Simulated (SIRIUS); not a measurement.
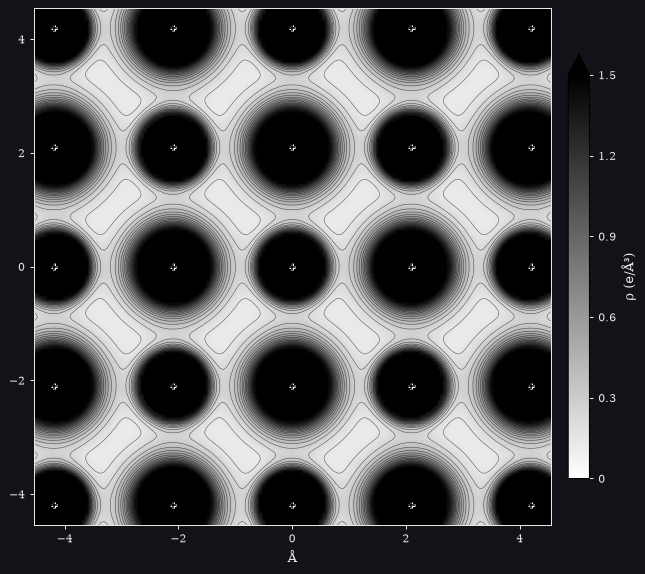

The total electron density on a plane through atoms (crosses mark nuclei in the plane).

Level of theory: Kohn-Sham DFT of a periodic cell, PBEsol, all-electron FP-LAPW in SIRIUS 7.12.0.

Candidates:
A. MgO, a = 4.19 Å, b = 4.19 Å, c = 4.19 Å, α = 90.00°, β = 90.00°, γ = 90.00°. Space group Fm-3m; a cell that goes back to a database of computed crystals (as listed there, or changed since), not necessarily the ambient phase.
B. ZnO, a = 3.25 Å, b = 3.25 Å, c = 5.21 Å, α = 90.00°, β = 90.00°, γ = 120.00°. Space group P6₃mc.
C. BN, a = 3.63 Å, b = 3.63 Å, c = 3.63 Å, α = 90.00°, β = 90.00°, γ = 90.00°. Space group F-43m; a cell that goes back to a database of computed crystals (as listed there, or changed since), not necessarily the ambient phase.

> Which candidate gave the map?

Candidate A: MgO on the (010) plane of the conventional cell, which holds Mg and O. Mg–O (2.10 Å): ρ at the midpoint is about 0.34 e/Å³.

Run times: 3 timed runs behind this (PBEsol single point; inputs of 2 to 4 atoms) needed 48 s to 4.6 min of wall time each, on 1 to 2 threads of Arm Neoverse V1. The hosts were shared, so the times are rough.
